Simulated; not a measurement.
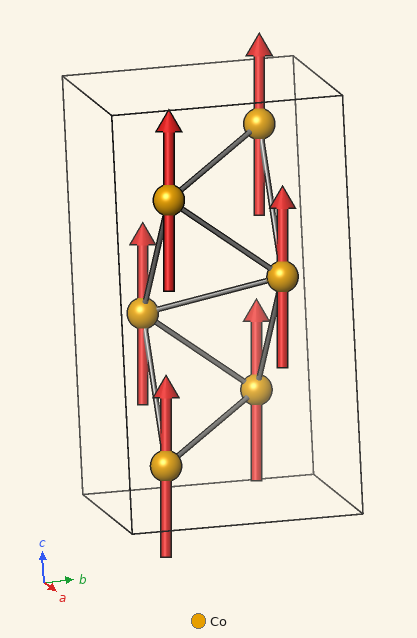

Ball-and-stick drawing of the structure, looking slightly off an axis. The box is the cell (the run's own, in a reduced setting); atoms on or close to its faces, edges and corners are drawn wherever they repeat. Arrows are the site magnetic moments above 0.25 μB; longer means larger, and red and blue are up and down (without spin-orbit coupling the axis itself is arbitrary).

This is the state reached for Co. Results below were computed with DFT PBE, scalar-relativistic, plane waves, PAW; the settings were plane waves up to 420 eV, k-points about 0.19 Å⁻¹ apart, Gaussian smearing of 0.1 eV, collinear spins.

Q: Classify the order and state the moments.

A: Ferromagnetic (within this cell). Site moments: 6 Co +1.7 μB. The net spin moment of the whole cell is 9.4 μB, including what lies between the atoms and on sites without an arrow.

The model was built from a structure based on an entry of the Materials Project. The cell was then strained or its atoms displaced on purpose. A calculation with the program used it as input.

Time and hardware: the PBE single point behind this (6 atoms in its input) needed 23 s on 8 threads of Arm Neoverse V2, with a peak memory of 1.5 GiB. Launch command: `dft run input.yaml --threads 8 --pin off --max-ram 20480MiB --backend cpu --events-out ev --progress --plain --runs-dir out`. The host was shared, and the program was a development build.
